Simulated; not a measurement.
A series of calculations on Li$_{8}$H$_{7}$ and related structures

## 1. Relaxation

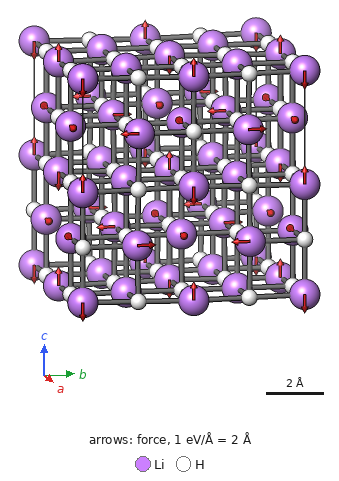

Starting geometry of a defect cell of composition Li8H7 (cell charge −1) with the computed forces as red arrows. The picture is a ball-and-stick view of the conventional cell (4 times the calculation's cell), seen slightly off an axis. Lengths and directions refer to the drawn axes.

Case: H vacancy (site b), charge -1, atoms relaxed at the host's cell.

The calculation used an electronic-structure code, DFT PBE, scalar-relativistic, plane waves, PAW.

Input
```yaml
crystal:
  lattice:
    - [0.0, 4.0071000521, -4.0071000521]
    - [4.0071000521, 4.0071000521, 0.0]
    - [4.0071000521, 0.0, -4.0071000521]
  atoms:
    - { symbol: Li, position: [0.5043084896, 0.4956915104, -0.0043084896] }
    - { symbol: Li, position: [0.5043084896, 0.0043084896, -0.0043084896] }
    - { symbol: Li, position: [1.0, 0.5, 0.0] }
    - { symbol: Li, position: [0.9956915104, 0.0043084896, -0.0043084896] }
    - { symbol: Li, position: [0.5043084896, 0.4956915104, 0.5043084896] }
    - { symbol: Li, position: [0.5, 0.0, 0.5] }
    - { symbol: Li, position: [0.9956915104, 0.4956915104, 0.5043084896] }
    - { symbol: Li, position: [0.9956915104, 0.0043084896, 0.5043084896] }
    - { symbol: H, position: [0.25, 0.25, 0.25] }
    - { symbol: H, position: [0.75, 0.75, 0.25] }
    - { symbol: H, position: [0.75, 0.25, 0.25] }
    - { symbol: H, position: [0.25, 0.75, 0.75] }
    - { symbol: H, position: [0.25, 0.25, 0.75] }
    - { symbol: H, position: [0.75, 0.75, 0.75] }
    - { symbol: H, position: [0.75, 0.25, 0.75] }
  host:
    lattice:
      - [0.0, 2.003550026, 2.003550026]
      - [2.003550026, 0.0, 2.003550026]
      - [2.003550026, 2.003550026, 0.0]
    atoms:
      - { symbol: Li, position: [0.0, 0.0, 0.0] }
      - { symbol: H, position: [0.5, 0.5, 0.5] }
total_charge: -1
basis:
  ecutwfc: 420
  xc_grid: 2
kpoints:
  mp_grid: { grid: [5, 5, 5], shift: [0.0, 0.0, 0.0] }
hamiltonian:
  xc: pbe
scf:
  occupations: { method: gaussian, width: 0.01 }
output:
  forces: true
  stress: false
  eigenvalues: true
  charged_corrections:
    defect_position: [0.25, 0.75, 0.25]
    epsilon: [[14.9362, 0.0, 0.0], [0.0, 14.9362, 0.0], [0.0, 0.0, 14.9362]]
  write_density: true
  write_potential: true
  elf: true
  volumetric_format: npy
relax:
  adjacent_minimum: "off"
  f_tol: 0.025
  max_steps: 45
```

Run as
```bash
dft run input.yaml --threads 4 --pin off --max-ram 8192MiB --backend cpu --events-out ev --progress --plain --runs-dir out
```

Is this structure relaxed? If not, where do the atoms go?

Answer. It isn't relaxed: the largest force vector, on Li atoms, is 0.35 eV/Å. The atoms end up moving mostly along the starting forces (cosine between the two patterns 1.00). The largest moves, 0.067 Å, are those of Li1, Li2, Li4, Li5, Li7 and Li8. Li2 goes along −b. H stays in place. The cell stays as it was. Some distances before and after: Li1–H15 1.969 → 2.036 Å. Bond angles that change, for instance: Li1–H11–Li4 88.0° → 91.8°, Li1–H11–Li5 92.0° → 88.2°. The energy falls by 72.7 meV per cell of the calculation in 2 accepted moves (3 points after the start). Largest force component: 0.35 eV/Å at the start, 0.0029 eV/Å at the end. The line search rejected the trial step at point 1 of the run, counted from 0.

Limits of the set-up: the periodic images lie only 5.7 Å apart, so the values are limited by the cell's size; the cell is charged, on a uniform background, and energies carry no finite-size correction.

## 2. Relaxation

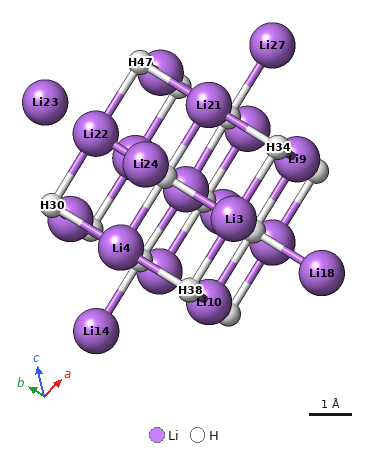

A defect cell of composition Li$_{27}$H$_{26}$ (cell charge −1) (coarse preliminary run), before the relaxation. A ball-and-stick model of the atoms within 4.2 Å of the atom that moves most (axes of the cell of the calculation), seen slightly off an axis.

Case: H vacancy (site b), charge -1, atoms relaxed at the host's cell.

Method: DFT PBE, scalar-relativistic, plane waves, PAW.

Settings: plane-wave cutoff 420 eV; k-point mesh 1 × 1 × 1; occupations gaussian; smearing width 0.01 eV; no spin polarisation; atoms relaxed in a fixed cell; force threshold 0.025 eV/Å; at most 45 steps.

```xyz
53
Lattice="0.0000 6.0107 -6.0107 6.0107 6.0107 0.0000 6.0107 0.0000 -6.0107" Properties=species:S:1:pos:R:3 pbc="T T T"
Li    3.9589    6.0106   -6.0106
Li    6.0107    8.0624   -6.0107
Li    8.0140   10.0179   -6.0107
Li    4.0104    4.0104   -4.0104
Li    6.0106    6.0107   -3.9589
Li    8.0109    8.0109   -4.0104
Li    4.0104    8.0109   -8.0109
Li    6.0106   10.0179   -8.0140
Li    8.0140   12.0213   -8.0140
Li    2.0034    6.0107   -4.0073
Li    4.0104    8.0109   -4.0104
Li    6.0107   10.0179   -4.0073
Li    8.0109    4.0104   -8.0109
Li    4.0073    6.0106   -2.0034
Li    6.0107    8.0140   -2.0034
Li    8.0140    8.0140  -12.0213
Li    4.0073   10.0179   -6.0106
Li    6.0107    6.0107  -12.0213
Li    6.0107    6.0107   -8.0624
Li    8.0109    8.0109   -8.0109
Li    4.0104    4.0104   -8.0109
Li    6.0107    3.9589   -6.0107
Li    8.0624    6.0107   -6.0107
Li    4.0073    2.0034   -6.0107
Li    6.0106    8.0140  -10.0179
Li    8.0109    4.0104   -4.0104
Li    4.0073    6.0106  -10.0179
H     8.0145    8.0145   -6.0107
H     4.0068    4.0068   -6.0107
H     6.0107    4.0068   -4.0068
H     8.0145    6.0107   -4.0068
H     4.0080    2.0026   -4.0080
H     6.0107    8.0145   -8.0145
H     8.0133   10.0187   -8.0133
H     4.0068    6.0107   -8.0145
H     4.0068    6.0107   -4.0068
H     6.0107    8.0145   -4.0068
H     2.0026    4.0080   -4.0080
H     4.0080    4.0080   -2.0026
H     6.0107    6.0107   -1.9968
H     2.0026    2.0026   -2.0026
H     4.0068    8.0145   -6.0107
H     6.0107   10.0245   -6.0107
H     1.9968    6.0107   -6.0107
H     8.0145    6.0107   -8.0145
H    10.0187    8.0133   -8.0133
H     6.0107    4.0068   -8.0145
H     8.0145    4.0068   -6.0107
H    10.0245    6.0106   -6.0107
H     6.0107    1.9968   -6.0107
H     8.0133    8.0133  -10.0187
H    10.0187   10.0187  -10.0187
H     6.0107    6.0107  -10.0245
```

> Where does the relaxation end?

Over 3 geometry steps the energy falls by 0.259 eV per cell of the calculation. Largest force component: 0.54 eV/Å at the start, 0.0071 eV/Å at the end. The largest moves, 0.10 Å, are those of Li1, Li2, Li5, Li19, Li22 and Li23. Li1 goes along [−1 1 1]. By element the largest moves are Li 0.10 Å, H 0.05 Å. The cell stays as it was. Among the contacts that change: Li1–H44 1.962 → 2.058 Å, Li10–H36 2.003 → 1.962 Å, Li19–H33 2.004 → 2.043 Å, Li11–H36 2.000 → 1.994 Å. Among the angles between lasting bonds that change: Li4–H29–Li21 179.7° → 176.1°. The run took 4.5 s on 4 threads of Intel(R) Xeon(R) Platinum 8488C (Sapphire Rapids) (shared host), peak memory 0.47 GiB.

After the run, drawn alike:

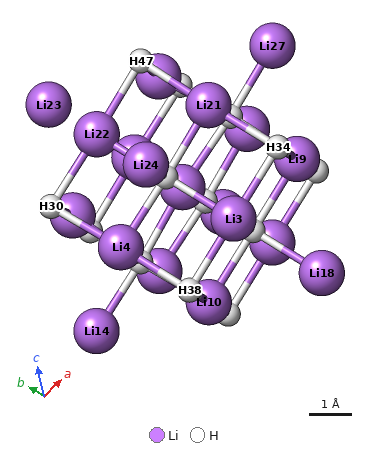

Limits of the set-up: the cell is charged, on a uniform background, and energies carry no finite-size correction.

## 3. Defect

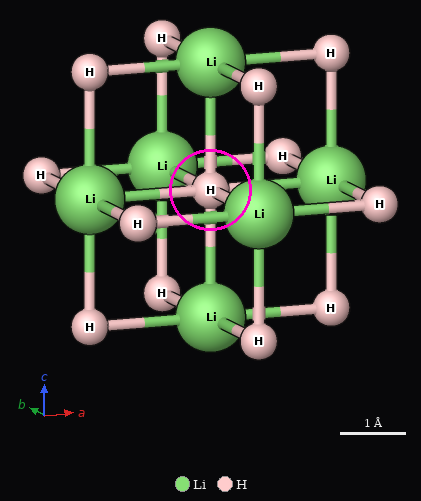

Perfect LiH. Style: ball-and-stick. Shown: the atoms within 3.3 Å of one point, slightly off an axis.

Level of theory: DFT PBE, scalar-relativistic, plane waves, PAW. Settings: plane-wave cutoff 420 eV; k-point mesh 1 × 1 × 1; occupations gaussian; smearing width 0.01 eV; collinear spin. The cell is small and the k-mesh coarse, so the numbers are rough. The axes drawn are those of the host's conventional cell.

A hydrogen atom is taken out (a vacancy) at the ringed place, in charge state 0. The supercell has 54 sites, and the atoms are relaxed at the host's cell.

### How do the neighbours respond?

Around the empty H site the host had 6 Li at 2.00 Å; after relaxation the nearest atoms are 6 Li at 2.05 Å. Of the host's atoms, a lithium atom moves furthest from its site, by 0.05 Å. The cell's net moment is 1.00 μB. Relaxing the atoms from the host's sites lowers the energy by 0.03 eV. At a tolerance of 0.02 Å the relaxed supercell has space group Fm-3m.

The relaxed defect, seen from the same direction:

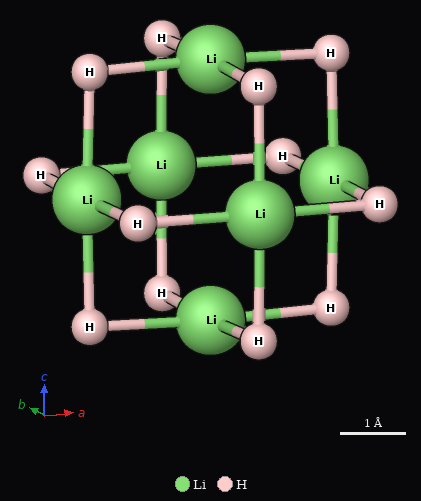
